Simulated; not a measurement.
Nudged elastic band of LiSi₃₂ (part 2 of 2)

Continued. System: LiSi₃₂ (defect cell, 33 atoms in the cell). Method: DFT PBE, scalar-relativistic, plane waves, PAW, no spin polarisation; cutoff 420 eV, 2×2×2 k-mesh, Gaussian smearing of 0.02 eV. The structure derives from a Materials Project entry. It belongs to a series of runs on one base structure; here: climbing-image band for the jump of Li by 2.37 A.

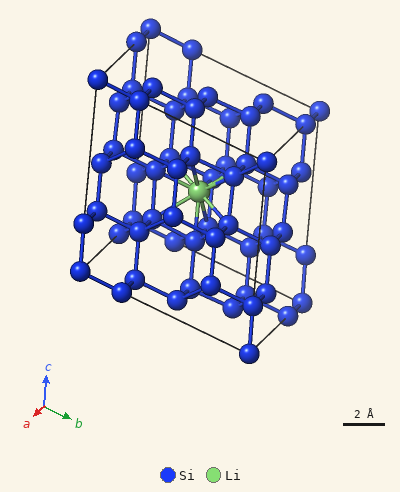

**Figure 1.** The input geometry (ball-and-stick view of the cell of the calculation, seen slightly off an axis).

## Output, continued
```
  k-point 3: bands = ["-40.1177", "-5.4648", "-4.4745", "-4.4325", "-4.4250", "-4.4064", "-3.6426", "-3.6292", "-3.6154", "-3.5818", "-3.3846", "-2.7284", "-2.7014", "-2.6730", "-2.6683", "-1.6281", "-1.6028", "-1.6004", "-1.5948", "-0.4900", "-0.4756", "-0.4340", "-0.4217", "-0.2483", "-0.2254", "-0.2097", "-0.2054", "0.3517", "1.7630", "1.7785", "1.8011", "1.8192", "1.9243", "1.9258", "1.9540", "1.9587", "2.6529", "2.7273", "2.7305", "2.7508", "3.2981", "3.3901", "3.4277", "3.4305", "3.4866", "3.4965", "3.5437", "3.5475", "3.5550", "3.5752", "3.6364", "3.6434", "3.6664", "3.6798", "4.6224", "4.6321", "4.6813", "4.6973", "4.7206", "4.8002", "4.8055", "4.8403", "4.8663", "5.2825", "5.2928", "6.6765", "7.5729", "7.8944", "7.9656", "8.0153", "8.0532", "8.0770", "8.3261", "8.3340", "8.3580", "8.3743", "8.4013", "8.4827", "8.5093", "8.5096", "8.8301", "8.8766", "8.9459", "8.9605", "9.5012", "9.5758", "9.5929", "9.6673", "9.6934", "9.7545", "9.7838", "9.7989", "9.9030", "9.9043", "9.9177", "9.9259", "9.9550", "9.9677", "10.1501"]
this run last wrote the band of iteration 3 to [file]
--- NEB band (7 images, 3 band iterations, 104 SCF iterations) ---
  forward barrier  = 0.580744 eV
  backward barrier = 0.580744 eV
  lagrangian_above_aufbau_ev (what the smearing adds, to first order; not taken off the barriers): saddle image -0.007713 eV, end points -0.007712 and -0.007712 eV
  climbing image's point = of an order that was not read
  energies are F+E_penalty+E_count in eV, relative to image 0
  image     s (Å)  Δ vs image 0  max|band force component| (eV/Å)
      0    0.0000      0.000000                                 —
      1    0.3988      0.158456                          7.422e-3
      2    0.7978      0.444936                          1.458e-2
  *   3    1.1969      0.580744                          1.326e-2
      4    1.5960      0.444936                          1.458e-2
      5    1.9949      0.158456                          7.426e-3
      6    2.3938      0.000000                                 —
  climbing-image geometry (image 3):
  cell:  # Å, volume = 654.7029 Å³
    - [5.470093659, -5.470093659, -5.470093659]
    - [-5.470093659, -5.470093659, 5.470093659]
    - [-5.470093659, 5.470093659, -5.470093659]
  atoms:
    - { symbol: Si, position: [0.5000186508099447, 0.751353551419391, -0.00015489379783686918] }
    - { symbol: Si, position: [0.5000202880034181, -0.00014169557034635072, 0.7513459943109193] }
    - { symbol: Si, position: [0.5042690094425153, 0.24375872588550274, 0.5042833172945106] }
    - { symbol: Si, position: [0.24880922957623763, 0.7551384707333527, 0.24881997849088866] }
    - { symbol: Si, position: [0.5042724892034319, 0.5042994138573311, 0.243757384299995] }
    - { symbol: Si, position: [0.24984416676802698, -0.0005537824362273208, -0.0005609627002251399] }
    - { symbol: Si, position: [0.2488094609678896, 0.24882797352197458, 0.7551337410063437] }
    - { symbol: Si, position: [-0.00016637819011228183, 0.7513524219651353, 0.5000296690300987] }
    - { symbol: Si, position: [0.24375537927027227, 0.5043014956810229, 0.5042891978374459] }
    - { symbol: Si, position: [-0.0005769899927090399, -0.0005586452651571566, 0.24984674169901022] }
    - { symbol: Si, position: [-0.0005856431031940473, 0.24985398607084203, -0.0005746190833340326] }
    - { symbol: Si, position: [0.7493990604256338, 0.7494186769190444, 0.749410728725528] }
    - { symbol: Si, position: [-0.00016375292109213624, 0.5000430978231301, 0.7513439693638716] }
    - { symbol: Si, position: [0.751340238289095, -0.00014338440376607253, 0.5000342382826288] }
    - { symbol: Si, position: [0.7551267069615708, 0.2488281752470084, 0.2488202472878389] }
    - { symbol: Si, position: [0.7513394735688231, 0.5000460107062277, -0.0001541167080049699] }
    - { symbol: Si, position: [0.24995689353031497, 0.7501637431607259, -0.0013439543146157307] }
    - { symbol: Si, position: [0.24995399009259886, 0.9986605415121546, 0.7501541088940834] }
    - { symbol: Si, position: [0.24570058766017122, 0.2457275044183051, 0.5062426161980693] }
    - { symbol: Si, position: [-0.0013524229490396167, 0.750166370313144, 0.24997031090231836] }
    - { symbol: Si, position: [0.2456984987419853, 0.5062446226613371, 0.2457108049244318] }
    - { symbol: Si, position: [1.0005813094147065, 1.0006009375581695, 1.0005892752044396] }
    - { symbol: Si, position: [-0.0013535626386048383, 0.24998135588504128, 0.7501548965216754] }
    - { symbol: Si, position: [0.7505586361372967, 0.7505769908204498, 0.5001532537170513] }
    - { symbol: Si, position: [-0.0051384731486321614, 0.5011907651720607, 0.5011800226580546] }
    - { symbol: Si, position: [0.7501433910935342, 0.9986597556672532, 0.24996575862386375] }
    - { symbol: Si, position: [0.7501417118704823, 0.24997972768080917, -0.0013460046188351615] }
    - { symbol: Si, position: [0.5001460274484282, 0.7505856406815462, 0.7505746206381897] }
    - { symbol: Si, position: [0.7505537815662181, 0.5001558197044833, 0.7505609721858474] }
    - { symbol: Si, position: [0.5011718233702257, 0.9948733013286806, 0.5011797447699683] }
    - { symbol: Si, position: [0.5062412745844884, 0.2457309889145743, 0.24571669358820403] }
    - { symbol: Si, position: [0.501172039552345, 0.5011905388083866, -0.00513374336898729] }
    - { symbol: Li, position: [0.3750032565437301, 0.3749967516084134, 0.3750000081365632] }
```

## The last band as extended XYZ (Å, eV, eV/Å)
```
33
Lattice="5.4701 -5.4701 -5.4701 -5.4701 -5.4701 5.4701 -5.4701 5.4701 -5.4701" Properties=species:S:1:pos:R:3:forces:R:3 image=0 energy=-20550.36828
Si   -1.3747   -6.8407    1.3705   -0.0003   0.0014   0.0012
Si   -1.3747    1.3705   -6.8406   -0.0002   0.0010   0.0013
Si   -1.3207   -1.3191   -4.1494    0.0047   0.0005  -0.0043
Si   -4.0995   -4.0996    1.3748   -0.0014   0.0011   0.0002
Si   -1.3206   -4.1493   -1.3190    0.0034  -0.0046  -0.0015
Si    1.3759   -1.3717   -1.3716   -0.0018   0.0031   0.0026
Si   -4.0995    1.3746   -4.0995   -0.0014   0.0000   0.0007
Si   -6.8415   -1.3745    1.3714    0.0004   0.0003  -0.0005
Si   -4.1511   -1.3192   -1.3190    0.0024  -0.0019  -0.0024
Si   -1.3706    1.3747   -1.3706   -0.0007   0.0000   0.0013
Si   -1.3705   -1.3706    1.3747   -0.0013   0.0013   0.0003
Si   -4.1511   -4.1493   -4.1495    0.0013  -0.0047  -0.0032
Si   -6.8416    1.3715   -1.3746    0.0011  -0.0009  -0.0002
Si    1.3716   -1.3759   -6.8417   -0.0028   0.0020   0.0028
Si    1.3746   -4.0986   -4.0986    0.0000  -0.0008  -0.0010
Si    1.3716   -6.8417   -1.3759   -0.0026   0.0031   0.0019
Si   -2.7347   -5.4698    2.7347   -0.0008  -0.0017   0.0008
Si   -8.2048   -2.7354    0.0004   -0.0004   0.0007  -0.0019
Si   -2.7358    0.0127   -2.7343    0.0003  -0.0007  -0.0004
Si   -5.4705   -2.7354    2.7347    0.0020   0.0007   0.0005
Si   -2.7358   -2.7343    0.0129    0.0009  -0.0005  -0.0013
Si   -5.5037   -5.5053   -5.5054   -0.0032   0.0007   0.0003
Si   -5.4705    2.7347   -2.7354    0.0019   0.0008   0.0010
Si   -2.7353   -5.4813   -2.7349   -0.0006  -0.0033   0.0011
Si   -5.5058    0.0358    0.0357    0.0023  -0.0028  -0.0023
Si   -2.7347   -8.2054    0.0004   -0.0009   0.0006  -0.0019
Si    2.7354   -5.4698   -2.7354   -0.0007  -0.0018   0.0007
Si   -5.4830   -2.7344   -2.7343    0.0012  -0.0003  -0.0008
Si   -2.7352   -2.7348   -5.4814   -0.0018   0.0007  -0.0036
Si   -5.4348   -5.4365   -0.0352   -0.0007   0.0027   0.0005
Si    0.0114   -2.7347   -2.7349    0.0032   0.0003   0.0019
Si    0.0353   -5.5053    0.0336   -0.0005   0.0007   0.0030
Li   -2.7350   -2.7350   -2.7352   -0.0030   0.0024   0.0032
33
Lattice="5.4701 -5.4701 -5.4701 -5.4701 -5.4701 5.4701 -5.4701 5.4701 -5.4701" Properties=species:S:1:pos:R:3:forces:R:3 image=3 energy=-20549.78753
Si   -1.3740   -6.8460    1.3757    0.0044   0.0025  -0.0032
Si   -1.3740    1.3756   -6.8459    0.0044  -0.0031   0.0026
Si   -1.3335   -1.3333   -4.1835    0.0083   0.0080  -0.0133
Si   -4.1307   -4.1306    1.4086   -0.0041  -0.0042  -0.0022
Si   -1.3335   -4.1836   -1.3332    0.0085  -0.0131   0.0081
Si    1.3728   -1.3667   -1.3666   -0.0047   0.0032   0.0034
Si   -4.1308    1.4085   -4.1306   -0.0041  -0.0023  -0.0041
Si   -6.8461   -1.3738    1.3757    0.0025   0.0044  -0.0032
Si   -4.1837   -1.3334   -1.3333   -0.0127   0.0082   0.0082
Si   -1.3668    1.3729   -1.3666    0.0031  -0.0048   0.0033
Si   -1.3668   -1.3667    1.3731    0.0032   0.0032  -0.0051
Si   -4.0995   -4.0993   -4.0992   -0.0006  -0.0007  -0.0008
Si   -6.8461    1.3755   -1.3737    0.0025  -0.0030   0.0045
Si    1.3755   -1.3739   -6.8459   -0.0030   0.0044   0.0027
Si    1.4084   -4.1307   -4.1306   -0.0021  -0.0042  -0.0042
Si    1.3754   -6.8460   -1.3738   -0.0030   0.0027   0.0045
Si   -2.7288   -5.4781    2.7435   -0.0045   0.0030  -0.0025
Si   -8.1989   -2.7266   -0.0079   -0.0045  -0.0027   0.0030
Si   -2.7693    0.0810   -2.7690   -0.0081   0.0131  -0.0085
Si   -5.4782   -2.7287    2.7435    0.0032  -0.0044  -0.0025
Si   -2.7693   -2.7691    0.0812   -0.0082  -0.0082   0.0127
Si   -5.4734   -5.4733   -5.4732    0.0008   0.0007   0.0006
Si   -5.4782    2.7434   -2.7286    0.0032  -0.0025  -0.0044
Si   -2.7360   -5.4755   -2.7358   -0.0033   0.0048  -0.0031
Si   -5.5112    0.0280    0.0282    0.0022   0.0042   0.0041
Si   -2.7267   -8.1988   -0.0079   -0.0027  -0.0044   0.0030
Si    2.7433   -5.4781   -2.7286   -0.0026   0.0031  -0.0044
Si   -5.4756   -2.7359   -2.7358    0.0051  -0.0032  -0.0032
Si   -2.7359   -2.7359   -5.4753   -0.0034  -0.0032   0.0047
Si   -5.4421   -5.4420   -0.0409    0.0042   0.0042   0.0021
Si    0.0809   -2.7693   -2.7691    0.0133  -0.0080  -0.0083
Si    0.0280   -5.5111    0.0282    0.0041   0.0023   0.0041
Li   -2.0513   -2.0513   -2.0513   -0.0010   0.0000   0.0010
33
Lattice="5.4701 -5.4701 -5.4701 -5.4701 -5.4701 5.4701 -5.4701 5.4701 -5.4701" Properties=species:S:1:pos:R:3:forces:R:3 image=6 energy=-20550.36828
Si   -1.3672   -6.8373    1.3679   -0.0010  -0.0008  -0.0019
Si   -1.3672    1.3672   -6.8379   -0.0007   0.0018   0.0007
Si   -1.3677   -1.3678   -4.1139   -0.0019  -0.0003  -0.0032
Si   -4.1383   -4.1384    1.4032    0.0023   0.0028  -0.0023
Si   -1.3683   -4.1153   -1.3668    0.0004   0.0007  -0.0003
Si    1.3789   -1.3678   -1.3673    0.0036  -0.0007   0.0018
Si   -4.1362    1.4028   -4.1379   -0.0030  -0.0007   0.0005
Si   -6.8373   -1.3672    1.3680   -0.0005  -0.0007  -0.0020
Si   -4.1155   -1.3682   -1.3667    0.0013   0.0005  -0.0008
Si   -1.3677    1.3787   -1.3673   -0.0011   0.0033   0.0006
Si   -1.3683   -1.3682    1.3804    0.0008   0.0003  -0.0012
Si   -4.0673   -4.0673   -4.0690   -0.0003  -0.0007   0.0032
Si   -6.8373    1.3672   -1.3679   -0.0008   0.0017   0.0008
Si    1.3671   -1.3672   -6.8379    0.0019  -0.0006   0.0009
Si    1.4028   -4.1362   -4.1378   -0.0005  -0.0027   0.0007
Si    1.3671   -6.8373   -1.3678    0.0019  -0.0007   0.0004
Si   -2.7280   -5.4740    2.7390    0.0002   0.0009  -0.0011
Si   -8.1967   -2.7309   -0.0041   -0.0019  -0.0031   0.0026
Si   -2.7836    0.0467   -2.7819    0.0015   0.0046  -0.0034
Si   -5.4740   -2.7280    2.7389    0.0004  -0.0003  -0.0004
Si   -2.7835   -2.7834    0.0485    0.0024   0.0019  -0.0024
Si   -5.4231   -5.4234   -5.4215    0.0032   0.0047  -0.0013
Si   -5.4730    2.7381   -2.7279   -0.0012  -0.0014   0.0003
Si   -2.7320   -5.4772   -2.7320   -0.0013   0.0000   0.0007
Si   -5.4773   -0.0029   -0.0031   -0.0002  -0.0011   0.0014
Si   -2.7309   -8.1968   -0.0041   -0.0028  -0.0020   0.0028
Si    2.7381   -5.4730   -2.7278   -0.0013  -0.0010   0.0002
Si   -5.4772   -2.7320   -2.7321   -0.0003  -0.0013   0.0013
Si   -2.7310   -2.7309   -5.4785   -0.0026  -0.0031   0.0018
Si   -5.4740   -5.4740   -0.0071    0.0010   0.0008   0.0000
Si    0.0469   -2.7835   -2.7819    0.0043  -0.0005  -0.0047
Si   -0.0030   -5.4772   -0.0031   -0.0007   0.0000   0.0014
Li   -1.3674   -1.3676   -1.3676   -0.0032  -0.0024   0.0030
```

This output came from the following input.

## Input
```yaml
crystal:
  lattice:
    - [5.470093659, -5.470093659, -5.470093659]
    - [-5.470093659, -5.470093659, 5.470093659]
    - [-5.470093659, 5.470093659, -5.470093659]
  atoms:
    - { symbol: Si, position: [0.5000108289, 0.7509321692, 0.0003819521] }
    - { symbol: Si, position: [0.5000079186, 0.0003912, 0.7509372368] }
    - { symbol: Si, position: [0.4998584784, 0.241293773, 0.5000047626] }
    - { symbol: Si, position: [0.2490707376, 0.7494520356, 0.2490583131] }
    - { symbol: Si, position: [0.4998318465, 0.4999829812, 0.2412750608] }
    - { symbol: Si, position: [0.2507492058, -0.0003888675, -0.0003941325] }
    - { symbol: Si, position: [0.2490700469, 0.2490654782, 0.7494382218] }
    - { symbol: Si, position: [0.0002847931, 0.750996206, 0.4999997461] }
    - { symbol: Si, position: [0.2411464367, 0.5000122038, 0.5000002539] }
    - { symbol: Si, position: [-0.0003717138, -0.0003738745, 0.2505584943] }
    - { symbol: Si, position: [-0.0003726723, 0.2505488087, -0.0003856113] }
    - { symbol: Si, position: [0.7585600679, 0.7587090203, 0.7587308665] }
    - { symbol: Si, position: [0.0002853419, 0.5000018437, 0.751005791] }
    - { symbol: Si, position: [0.751139627, 0.0003882913, 0.5000012209] }
    - { symbol: Si, position: [0.7492806652, 0.2489929709, 0.2489908785] }
    - { symbol: Si, position: [0.7511450741, 0.5000064965, 0.000397424] }
    - { symbol: Si, position: [0.2499991172, 0.7499385579, -4.9761e-06] }
    - { symbol: Si, position: [0.2499906398, 1.0000025974, 0.7499331966] }
    - { symbol: Si, position: [0.2487679514, 0.2489024621, 0.4999977863] }
    - { symbol: Si, position: [6.04846e-05, 0.7500718368, 0.2500685577] }
    - { symbol: Si, position: [0.2487523007, 0.5000048748, 0.2488891493] }
    - { symbol: Si, position: [1.0064466476, 1.0062926214, 1.0062945446] }
    - { symbol: Si, position: [6.15724e-05, 0.2500659903, 0.7500640663] }
    - { symbol: Si, position: [0.7510069281, 0.7510488301, 0.5000067169] }
    - { symbol: Si, position: [-0.0065346027, 0.4999907489, 0.4999988723] }
    - { symbol: Si, position: [0.7499936965, 0.9999981563, 0.2499356712] }
    - { symbol: Si, position: [0.7500008828, 0.2499408613, 5.188e-07] }
    - { symbol: Si, position: [0.4998660833, 0.7511173847, 0.751110296] }
    - { symbol: Si, position: [0.7510108325, 0.4999917674, 0.7510541547] }
    - { symbol: Si, position: [0.500149167, 0.9937048356, 0.4999977644] }
    - { symbol: Si, position: [0.4999591193, 0.2489345859, 0.2489495733] }
    - { symbol: Si, position: [0.5001507183, 0.4999958661, -0.006295248] }
    - { symbol: Li, position: [0.5000066415, 0.4999918455, 0.5000045157] }
basis:
  ecutwfc: 420
  xc_grid: 2
kpoints:
  mp_grid: { grid: [2, 2, 2], shift: [0.5, 0.5, 0.5] }
hamiltonian:
  xc: pbe
scf:
  occupations: { method: gaussian, width: 0.02 }
output:
  forces: true
neb:
  images: 5
  f_tol: 0.05
  max_iterations: 70
  order_check: false
  final_atoms:
    - { symbol: Si, position: [0.4999340097, 0.7499384276, -6.40663e-05] }
    - { symbol: Si, position: [0.5000591387, -8.828e-07, 0.7499994812] }
    - { symbol: Si, position: [0.5010654141, 0.2500408807, 0.5010504267] }
    - { symbol: Si, position: [0.2500092511, 0.7565346027, 0.2500011277] }
    - { symbol: Si, position: [0.5010975379, 0.5012320486, 0.2500022137] }
    - { symbol: Si, position: [0.2500082326, -0.0010108325, -0.0010541547] }
    - { symbol: Si, position: [0.2500041339, 0.2498492817, 0.756295248] }
    - { symbol: Si, position: [-7.18368e-05, 0.7499395154, 0.4999314423] }
    - { symbol: Si, position: [0.2499951252, 0.5012476993, 0.5011108507] }
    - { symbol: Si, position: [-0.0010488301, -0.0010069281, 0.2499932831] }
    - { symbol: Si, position: [-0.0011173847, 0.2501339167, -0.001110296] }
    - { symbol: Si, position: [0.7437073786, 0.7435533524, 0.7437054554] }
    - { symbol: Si, position: [6.14421e-05, 0.5000008828, 0.7500049761] }
    - { symbol: Si, position: [0.7500018437, 6.3035e-06, 0.5000643288] }
    - { symbol: Si, position: [0.7562951644, 0.249850833, 0.2500022356] }
    - { symbol: Si, position: [0.7499974026, 0.5000093602, 6.68034e-05] }
    - { symbol: Si, position: [0.2499981563, 0.7497146581, -0.001005791] }
    - { symbol: Si, position: [0.2499935035, 0.9988549259, 0.749602576] }
    - { symbol: Si, position: [0.2500170188, 0.2501681535, 0.5087249392] }
    - { symbol: Si, position: [-0.000996206, 0.7497152069, 0.2500002539] }
    - { symbol: Si, position: [0.2499877962, 0.5088535633, 0.2499997461] }
    - { symbol: Si, position: [0.9912909797, 0.9914399321, 0.9912691335] }
    - { symbol: Si, position: [-0.0009321692, 0.2499891711, 0.7496180479] }
    - { symbol: Si, position: [0.7503738745, 0.7503717138, 0.4994415057] }
    - { symbol: Si, position: [0.0005479644, 0.5009292624, 0.5009416869] }
    - { symbol: Si, position: [0.7496117087, 0.998860373, 0.2499987791] }
    - { symbol: Si, position: [0.7496088, 0.2499920814, -0.0009372368] }
    - { symbol: Si, position: [0.4994511913, 0.7503726723, 0.7503856113] }
    - { symbol: Si, position: [0.7503888675, 0.4992507942, 0.7503941325] }
    - { symbol: Si, position: [0.5010070291, 1.0007193348, 0.5010091215] }
    - { symbol: Si, position: [0.508706227, 0.2501415216, 0.2499952374] }
    - { symbol: Si, position: [0.5009345218, 0.5009299531, 0.0005617782] }
    - { symbol: Li, position: [0.2500081545, 0.2499933585, 0.2499954843] }
```

Run as:
```bash
dft run input.yaml --threads 4 --pin off --max-ram 10240MiB --backend cpu --events-out ev --progress --plain --runs-dir out
```

## Results in brief

```json
{"quantity": "outcome", "value": "converged"}
{"quantity": "highest image above the start", "value": "0.581 eV"}
{"quantity": "highest image above the end", "value": "0.581 eV"}
{"quantity": "electrons treated", "value": "131"}
{"quantity": "hardware", "value": "4 threads of Intel Xeon (Sapphire Rapids), 32 GiB of memory available, shared host"}
{"quantity": "wall time", "value": "2.3 min (CPU time 6.4 min)"}
{"quantity": "peak memory", "value": "2.8 GiB"}
```

The order of the saddle point was not checked.
